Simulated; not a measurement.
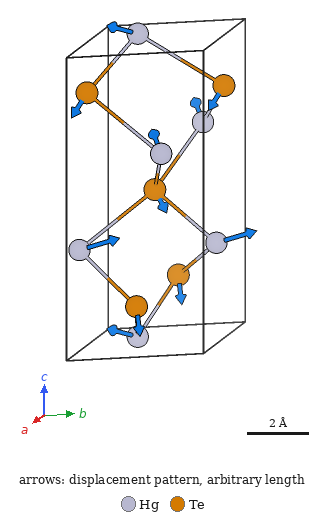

One vibrational mode of a crystal of HgTe at the zone centre. The blue arrows give the relative displacements of the atoms. Style: ball-and-stick. Shown: the cell of the calculation, slightly off an axis.

Method: DFT r2SCAN, scalar-relativistic, plane waves, PAW. (plane-wave cutoff 500 eV; k-point mesh 6 × 6 × 4; occupations gaussian; smearing width 0.05 eV; no spin polarisation)

Frequencies are those without the non-analytic (LO–TO) term.

### Give the symmetry, activity and frequency of this mode.

This is the A₂ mode at 0.62 THz, the lowest optical level, infrared-active by symmetry. The kinetic energy is shared as Hg 80 %, Te 20 %.

Time and hardware: the r2SCAN phonon run behind this took 12 min of wall time on 2 threads of Intel Xeon at 2.5 GHz (Skylake/Cascade Lake), with a peak memory of 1.7 GiB. The host was shared, so the time is rough. The program was a development build.
